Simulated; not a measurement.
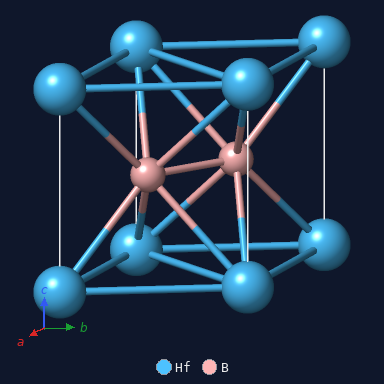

System: HfB₂, space group P6/mmm (No. 191). The picture shows the conventional cell.

Starting cell:
```
CELL_PARAMETERS angstrom
3.14000 0.00000 0.00000
-1.57000 2.71930 0.00000
0.00000 0.00000 3.48000
ATOMIC_POSITIONS crystal
Hf 0.00000 0.00000 0.00000
B 0.33333 0.66667 0.50000
B 0.66667 0.33333 0.50000
```

How it was computed, with an electronic-structure code: periodic Kohn-Sham DFT of a crystal at fixed atoms, scaled to the stated factor times the given cell; pressure positive in compression. Level: PBE.

method frozen-core PAW; relativity scalar; k mesh 13×13×11; occupations Fermi–Dirac; smearing width 0.05 eV; wave cutoff 420 eV; PAW set soft_2.

V(given) is 9.90 Å³/atom.

Describe the result: the pressure against V/V(given). The V/V(given) takes the values 0.96, 0.99, 1.02, 1.06.

The pressure falls from 12.6 GPa at V/V(given) 0.96 to −11.9 GPa at 1.06, and changes sign near 1.01.

```json
{"V/V(given)": "0.96", "pressure (GPa)": "12.6"}
{"V/V(given)": "0.99", "pressure (GPa)": "4.0"}
{"V/V(given)": "1.02", "pressure (GPa)": "-3.5"}
{"V/V(given)": "1.06", "pressure (GPa)": "-11.9"}
```

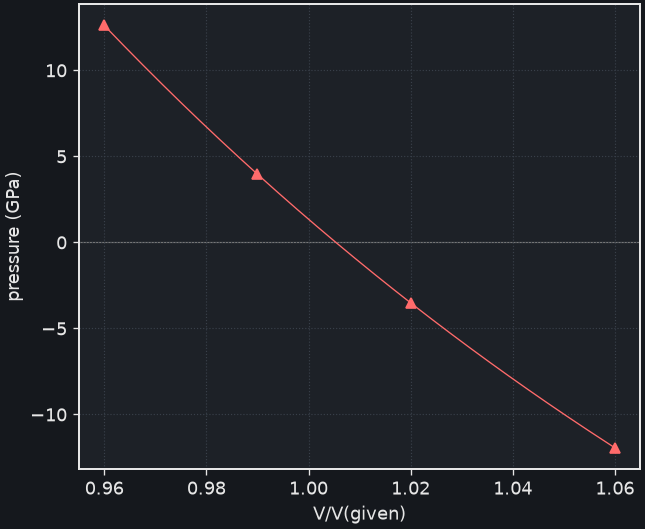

Note: field gradient without spin-orbit coupling on heavy atoms; no gap: field gradients move with the k mesh; no spin-orbit coupling on heavy atoms; shape and atomic fractions are frozen while scaling, which makes layered, chain and framework solids too stiff.

Time and hardware: 4 timed runs behind this (inputs of 3 atoms) took 4.8 to 5.4 s of wall time each, on one thread of Intel Xeon Platinum 8488C (Sapphire Rapids). Launch command: `dft run input.yaml --threads 1 --pin off --max-ram 6144MiB --backend cpu --events-out ev --progress --plain --runs-dir out`. The hosts were shared with other jobs. The program was a development build.
